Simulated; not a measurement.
Ga₁₅N₁₆ and related structures: several calculations on one system

### Relaxation

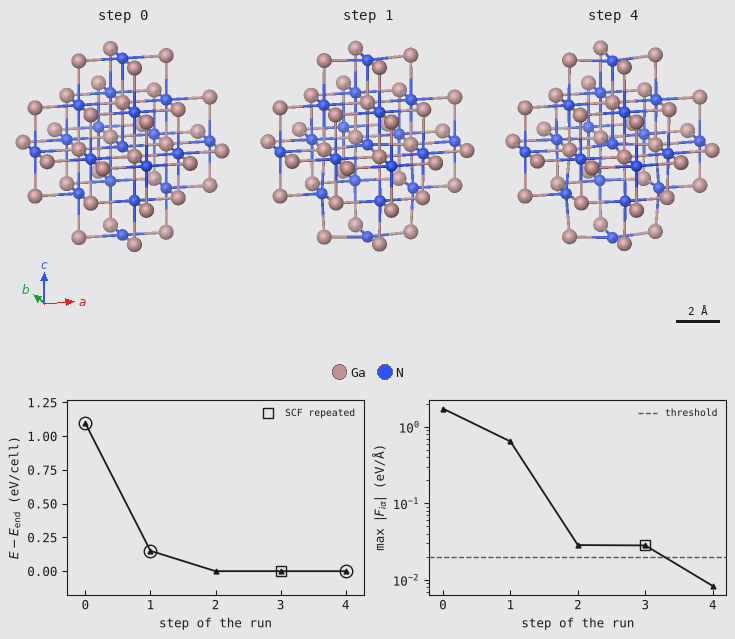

Frames of a relaxation of a defect cell of composition Ga15N16, marked on the history of the run. A ball-and-stick model of the atoms within 5.0 Å of the atom that moves most (axes of the conventional cell (2 times the calculation's cell)), seen slightly off an axis. Lengths and directions refer to the drawn axes.

Case: Ga vacancy, atoms relaxed.

All numbers below come from DFT PBE, scalar-relativistic, plane waves, PAW. Settings: plane-wave cutoff 420 eV; k-point mesh 4 × 4 × 4; occupations gaussian; smearing width 0.05 eV; no spin polarisation; atoms relaxed in a fixed cell; force threshold 0.02 eV/Å; at most 50 steps.

What happens along the run?

Answer. After 3 accepted moves (4 points after the start) the energy has fallen by 1.095 eV per cell of the calculation. Largest force component: 1.7 eV/Å at the start, 0.0083 eV/Å at the end. 1 step only repeated the SCF at the same geometry. The largest moves, 0.14 Å, are those of N atoms. By element the largest moves are N 0.14 Å, Ga 0.05 Å. The cell stays as it was. Among the contacts that change: Ga–N 2.134 → 1.998 Å, Ga–N 2.134 → 2.173 Å, Ga–N 2.134 → 2.103 Å. Bond angles that change, for instance: Ga–N–Ga 180.0° → 170.5°, N–Ga–N 90.0° → 99.5°, N–Ga–N 180.0° → 174.2°. Cost: 32 s on 4 threads of Intel(R) Xeon(R) Processor @ 2.30GHz, with other jobs on the host, peak memory 1.5 GiB. From step 0 to 1: N atoms move most (0.09 Å), energy −0.944 eV per cell of the calculation. From step 1 to 4: N atoms move most (0.04 Å), energy −0.151 eV per cell of the calculation.

Limits of the set-up: the cell has an odd number of electrons but was run without spin polarisation; the periodic images lie only 7.4 Å apart, so the values are limited by the cell's size.

### Relaxation

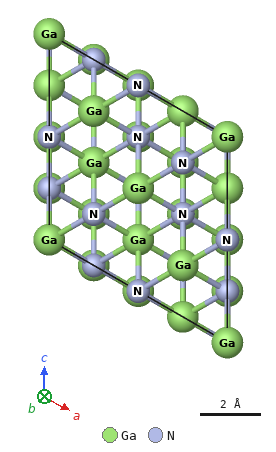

Starting structure of a defect cell of composition Ga16N15. The picture is a ball-and-stick view of the cell of the calculation, seen along the b axis.

Case: N vacancy, atoms relaxed.

These are results of DFT PBE, scalar-relativistic, plane waves, PAW, not measurements.

Input
```yaml
crystal:
  lattice:
    - [-4.2682623548, 4.2682623548, -4.2682623548]
    - [4.2682623548, 4.2682623548, 4.2682623548]
    - [4.2682623548, -4.2682623548, -4.2682623548]
  atoms:
    - { symbol: Ga, position: [0.25, 0.75, 0.0] }
    - { symbol: Ga, position: [0.0, 0.0, 0.0] }
    - { symbol: Ga, position: [0.5, 0.75, 0.75] }
    - { symbol: Ga, position: [0.75, 0.25, 0.0] }
    - { symbol: Ga, position: [0.25, 0.0, 0.75] }
    - { symbol: Ga, position: [0.5, 0.5, 0.0] }
    - { symbol: Ga, position: [0.0, 0.25, 0.75] }
    - { symbol: Ga, position: [0.75, 0.75, 0.5] }
    - { symbol: Ga, position: [0.5, 0.0, 0.5] }
    - { symbol: Ga, position: [0.75, 0.5, 0.75] }
    - { symbol: Ga, position: [0.0, 0.75, 0.25] }
    - { symbol: Ga, position: [0.25, 0.25, 0.5] }
    - { symbol: Ga, position: [0.0, 0.5, 0.5] }
    - { symbol: Ga, position: [0.75, 0.0, 0.25] }
    - { symbol: Ga, position: [0.5, 0.25, 0.25] }
    - { symbol: Ga, position: [0.25, 0.5, 0.25] }
    - { symbol: "N", position: [0.0, 0.75, 0.75] }
    - { symbol: "N", position: [0.5, 0.5, 0.5] }
    - { symbol: "N", position: [0.75, 0.0, 0.75] }
    - { symbol: "N", position: [0.25, 0.75, 0.5] }
    - { symbol: "N", position: [0.5, 0.25, 0.75] }
    - { symbol: "N", position: [0.0, 0.0, 0.5] }
    - { symbol: "N", position: [0.75, 0.5, 0.25] }
    - { symbol: "N", position: [0.5, 0.75, 0.25] }
    - { symbol: "N", position: [0.75, 0.25, 0.5] }
    - { symbol: "N", position: [0.0, 0.5, 0.0] }
    - { symbol: "N", position: [0.25, 0.0, 0.25] }
    - { symbol: "N", position: [0.0, 0.25, 0.25] }
    - { symbol: "N", position: [0.75, 0.75, 0.0] }
    - { symbol: "N", position: [0.5, 0.0, 0.0] }
    - { symbol: "N", position: [0.25, 0.25, 0.0] }
basis:
  ecutwfc: 420
kpoints:
  mp_grid: { grid: [4, 4, 4] }
hamiltonian:
  xc: pbe
scf:
  occupations: { method: gaussian, width: 0.05 }
output:
  forces: true
  stress: true
  eigenvalues: true
  write_density: true
  write_potential: true
  elf: true
  volumetric_format: npy
relax:
  adjacent_minimum: "off"
  f_tol: 0.02
  max_steps: 50
```

Command:
```bash
dft run input.yaml --threads 4 --pin off --max-ram 2560MiB --backend cpu --events-out ev --progress --plain --runs-dir out
```

### Where does the relaxation end?

The energy falls by 72.4 meV per cell of the calculation in 2 accepted moves (3 points after the start). The largest force component goes from 0.46 to 0.0071 eV/Å. 1 step only repeated the SCF at the same geometry. The largest moves, 0.029 Å, are those of Ga1, Ga3, Ga6, Ga7, Ga12 and Ga13. Ga3 goes along [1 1 0]. By element the largest moves are Ga 0.029 Å, N 0.018 Å. The cell stays as it was. Among the contacts that change: Ga12–N27 2.134 → 2.105 Å, Ga11–N20 2.134 → 2.147 Å, Ga12–N18 2.134 → 2.122 Å. Bond angles that change, for instance: Ga1–N17–Ga13 90.0° → 92.2°, N18–Ga12–N22 180.0° → 177.8°. Cost: 24 s on 4 threads of Intel(R) Xeon(R) Processor @ 2.30GHz, with other jobs on the host, peak memory 1.5 GiB.

Limits of the set-up: the cell has an odd number of electrons but was run without spin polarisation; the periodic images lie only 7.4 Å apart, so the values are limited by the cell's size.

### Vacancy jump

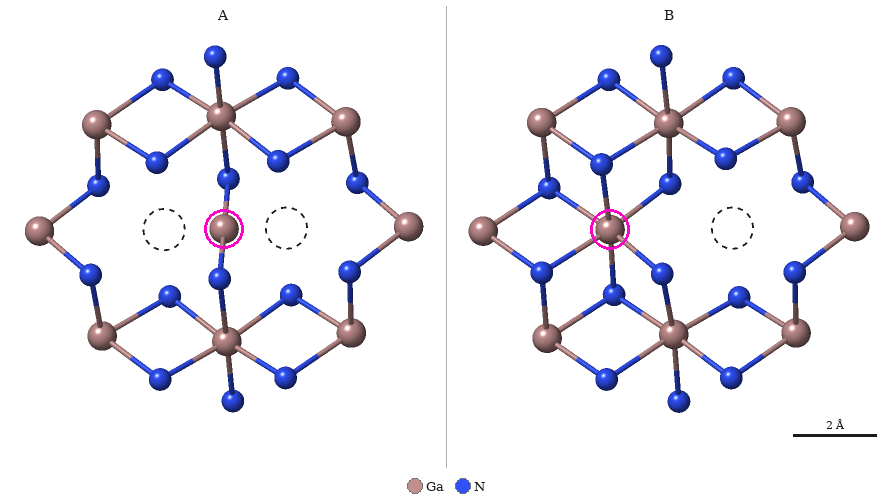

A vacancy jump of gallium in GaN (Fm-3m phase), in a neutral cell with 31 atoms, whose images lie 7.4 Å apart. One frame is the relaxed vacancy; in the other the neighbouring Ga atom (ringed) was set half-way along its jump of 3.02 Å and all atoms were relaxed in the symmetry of that start. Dashed circles mark empty sites. The picture is a ball-and-stick view of the slice 3.8 Å thick through the jump, out to 4.7 Å from its middle, seen across the jump.

Computed with DFT PBE, scalar-relativistic, plane waves, PAW. Settings: plane-wave cutoff 420 eV; k-point mesh 4 × 4 × 4; occupations gaussian; smearing width 0.05 eV; no spin polarisation; atoms relaxed in a fixed cell; force threshold 0.02 eV/Å.

Q: Which frame is the half-way one, and how far apart are the two in energy?

A: Frame A is the half-way start after relaxation. It lies 1.46 eV above the relaxed vacancy. The atom stays half-way, on the straight line. The symmetry of the start was kept and can hold it there, so for a path with one hump at the middle this is the barrier or an upper bound to it. There it has 2 N as nearest neighbours, the closest at 1.78 Å. Both cells are metallic on the mesh.

Limits of the set-up: the cell has an odd number of electrons but was run without spin polarisation; the periodic images lie only 7.4 Å apart, so the values are limited by the cell's size.

### Vacancy jump

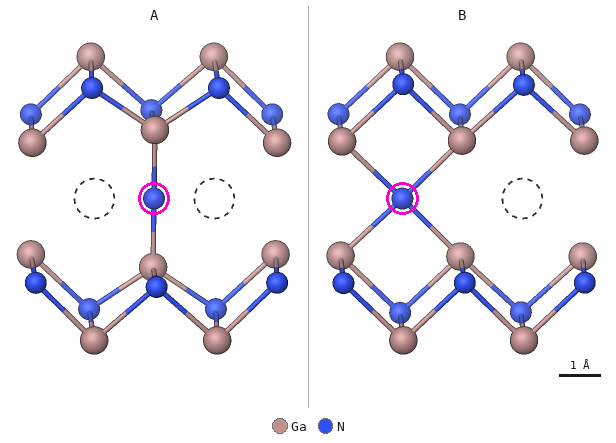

A vacancy jump of nitrogen in GaN (Fm-3m phase), in a neutral cell with 31 atoms, whose images lie 7.4 Å apart. One frame is the relaxed vacancy; in the other the neighbouring N atom (ringed) was set half-way along its jump of 3.02 Å and all atoms were relaxed in the symmetry of that start. Dashed circles mark empty sites. A ball-and-stick model of the slice 3.8 Å thick through the jump, out to 4.3 Å from its middle, seen across the jump.

Theory: DFT PBE, scalar-relativistic, plane waves, PAW. Settings: plane-wave cutoff 420 eV; k-point mesh 4 × 4 × 4; occupations gaussian; smearing width 0.05 eV; no spin polarisation; atoms relaxed in a fixed cell; force threshold 0.02 eV/Å.

Question: Which frame is the half-way one, and how far apart are the two in energy?

Answer: Frame A is the half-way start after relaxation. It lies 3.41 eV above the relaxed vacancy. The atom stays half-way, on the straight line. The symmetry of the start was kept and can hold it there, so for a path with one hump at the middle this is the barrier or an upper bound to it. There it has 2 Ga as nearest neighbours, the closest at 1.81 Å. Both cells are metallic on the mesh.

Limits of the set-up: the cell has an odd number of electrons but was run without spin polarisation; the periodic images lie only 7.4 Å apart, so the values are limited by the cell's size.
